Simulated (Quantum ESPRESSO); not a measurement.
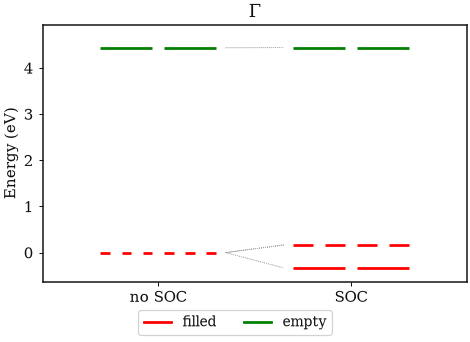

Levels at Γ, each bar one state with spin counted. Zero is the valence top without spin-orbit coupling, and the two sets are aligned on the mean of the six top valence states at Γ.

System: rocksalt KBr, space group Fm-3m (No. 225), 2 atoms in the primitive cell; cubic a = 6.600 Å. Run without spin-orbit coupling: PBE, PseudoDojo 0.4.1 SR PBE standard, 7×7×7 k mesh, 1007 eV cutoff, Fermi-Dirac smearing of 0.05 eV (Quantum ESPRESSO 7.5). Run with it: PBE, PseudoDojo 0.4 FR PBE stringent, 7×7×7 k mesh, 1034 eV cutoff, Methfessel-Paxton smearing of 0.05 eV (Quantum ESPRESSO 7.5). Neither carries moments.

**How does spin-orbit coupling split the valence top at Γ?**

The threefold valence top at Γ (six states with spin) splits into a fourfold level on top and a twofold one 0.49 eV below it, the split-off level.

**What happens to the direct gaps?**

The vertical gap goes from 4.44 to 4.28 eV at Γ. A third of the splitting is 0.16 eV, which accounts for the change at Γ: the fourfold level rises by about that much.

**And the smallest gap over all k points computed?**

It narrows from 4.44 eV (valence top at Γ, conduction bottom at Γ) to 4.28 eV.

The two runs use different potential files, which adds a little to the differences. LDA, GGA and most meta-GGA functionals understate gaps.

Wall time of the runs with 2 atoms in the input: PBE band structure, 2.4 min; PBE single point with spin-orbit coupling, 3.6 min. They ran on one thread of Arm Neoverse V1. The times give a sense of scale, and aren't a controlled comparison. The hosts were shared with other jobs, which can slow a run.
